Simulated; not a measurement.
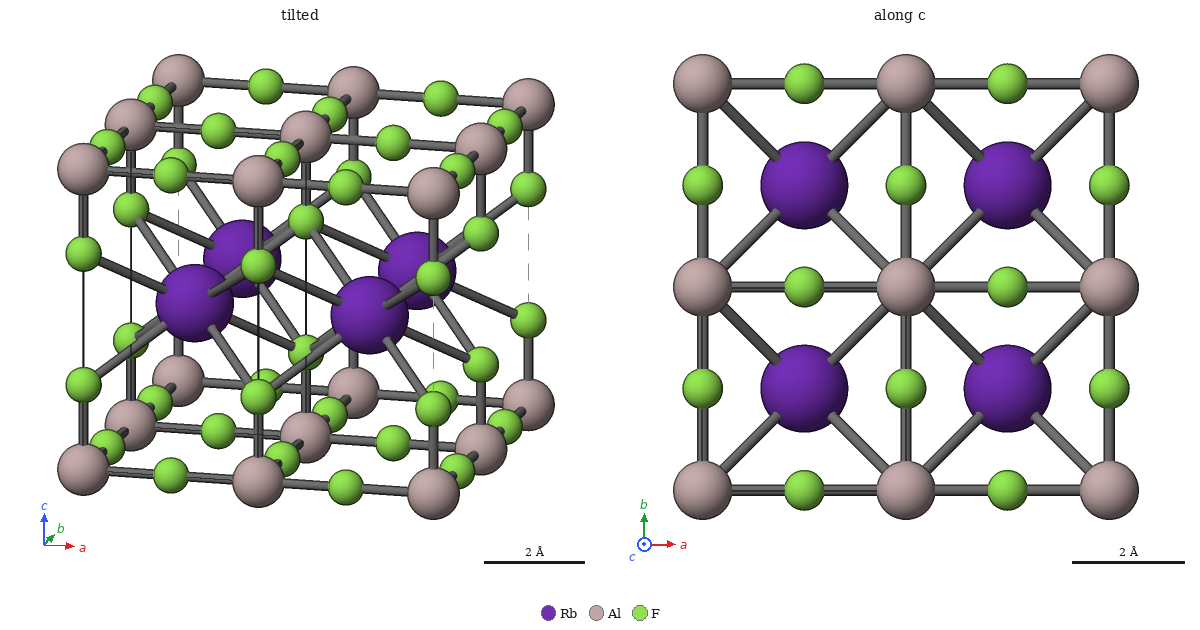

Shown here is a ball-and-stick view of the crystal, taken slightly off an axis and along the c axis. A 2×2×1 array of cells is drawn; the conventional unit cell has the solid edges.

RbAlF4, space group P4/mmm (No. 123), a = 3.66 Å, b = 3.66 Å, c = 6.27 Å, α = 90.00°, β = 90.00°, γ = 90.00°.

Computational set-up: DFT r2SCAN, scalar-relativistic, plane waves, PAW, plane waves up to 500 eV, a 6×6×4 k-point grid, Gaussian smearing of 0.02 eV, no spin polarisation.

Q: Is the electronic structure metallic or gapped?

A: An insulator at this level, with a gap of 8.06 eV on the k-mesh (the true edges may lie between mesh points, so the gap can be somewhat smaller).

The initial geometry was a structure as deposited in the Crystallography Open Database. Atoms and cell were optimised with DFT r2SCAN, scalar-relativistic, plane waves, PAW.

Cost: the r2SCAN cell relaxation behind this (6 atoms in its input) took 31 s of wall time on one thread of virtual AMD Turin (Zen 5), with a peak memory of 0.58 GiB. The host was shared with other jobs. The program was a development build.
